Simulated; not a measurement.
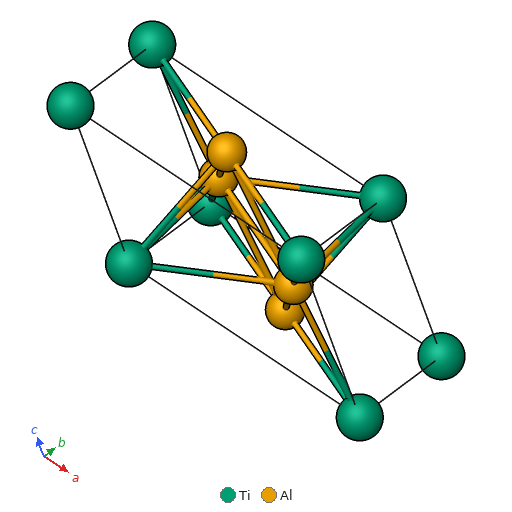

System: TiAl₃, space group I4/mmm (No. 139). The picture shows the cell.

The given structure:
```xyz
4
Lattice="-1.9227 1.9227 4.3114 1.9227 -1.9227 4.3114 1.9227 1.9227 -4.3114" Properties=species:S:1:pos:R:3 pbc="T T T"
Ti    0.0000    0.0000    0.0000
Al    0.0000    0.0000    4.3114
Al    0.0000    1.9227    2.1557
Al    1.9227    0.0000    2.1557
```

Method: one atom of a crystal moved along a line, all else fixed, by plane-wave density functional theory with PAW datasets, free energies less that of the undisturbed cell, pressure positive in compression; scalar-relativistic. Level: PBE, no spin polarisation.

- wave cutoff: 420 eV
- k mesh: 18×18×18
- occupations: Gaussian
- smearing width: 0.15 eV
- k shift: (0, 0, 0) (mesh steps)
- start: relaxed
- moved atom: 2
- direction: (0, 0, 1) (Cartesian unit vector)

The points at displacement −0.075, −0.025, 0.05 and 0.1 follow from computed ones by symmetry.

Describe the result: the energy change, force along the direction (sum over moved atoms) and pressure against displacement. The displacement takes the values −0.1000, −0.0750, −0.0500, −0.0250, 0.0000, 0.0250, 0.0500, 0.0750, 0.0875, 0.1000 Å.

The energy rises on both sides of the starting structure, which is therefore the lowest of these points. The energy change is 0.0194 eV/cell at displacement −0.1000 Å and 0.0194 eV/cell at 0.1000 Å; the lowest computed point is at displacement 0.0000 Å (0.0000 eV/cell). The force along the direction (sum over moved atoms) falls from 0.3897 eV/Å at displacement −0.1000 Å to −0.3897 eV/Å at 0.1000 Å, and changes sign near 0.000 Å. The pressure goes from 0.149 GPa at displacement −0.1000 Å to 0.149 GPa at 0.1000 Å, not monotonically, with a low of 0.000 GPa at 0.0000 Å. The harmonic force constant k (E = k x²/2 near the start) is 3.85 eV/Å².

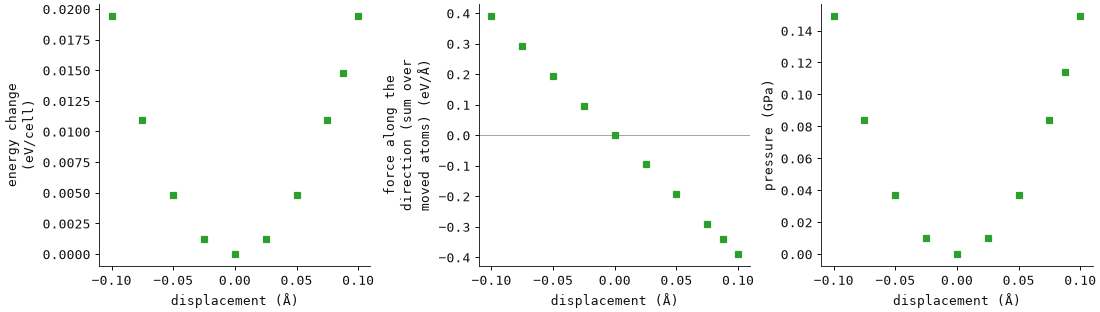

Time and hardware: 6 of the runs behind this (PBE single point; inputs of 4 atoms) took 57 s to 1.7 min of wall time each (median 95 s), on one thread of Intel Xeon at 2.5 GHz (Skylake/Cascade Lake). Launch command: `dft run input.yaml --threads 1 --pin off --max-ram 2560MiB --backend cpu --events-out ev --progress --plain --runs-dir out`. The hosts were shared, so the times are rough. The program was a development build.
